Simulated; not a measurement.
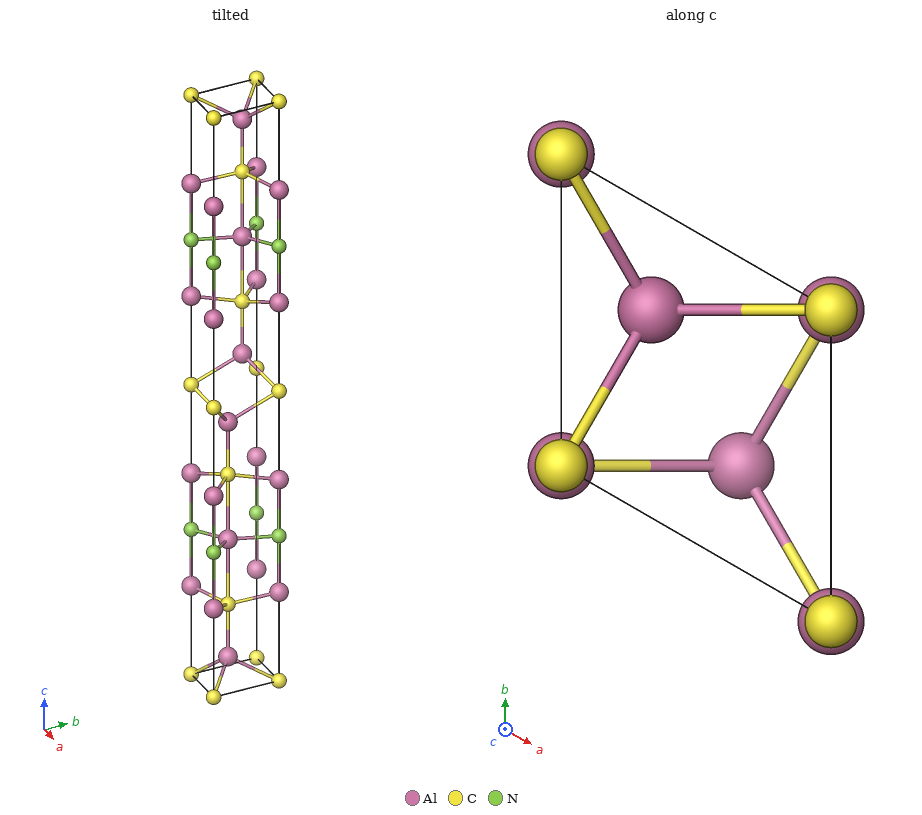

Shown here is a ball-and-stick view of the crystal, taken slightly off an axis and along the c axis. The conventional unit cell is outlined; an atom on or near a face, edge or corner is repeated at each equivalent position.

- The solid is Al$_{5}$C$_{3}$N.
- The lattice is primitive hexagonal and the space group P6_3/mmc (No. 194).
- The cell comprises 2 formula units: 10 Al, 6 C, 2 N.
- Neighbours within bonding distance: Al 4 to 5 (mean 4.2), C 5 to 6 (mean 5.3) and N 5.

The structure was taken from a structure as deposited in the Crystallography Open Database. The atoms were relaxed in a fixed cell with the program, DFT, PBE, plane-wave PAW, scalar-relativistic.

Run time: the run behind this (18 atoms in its input) took 2.4 min of wall time on one thread of Arm Neoverse V1. The host was shared, so the time is rough. The program was a development build.
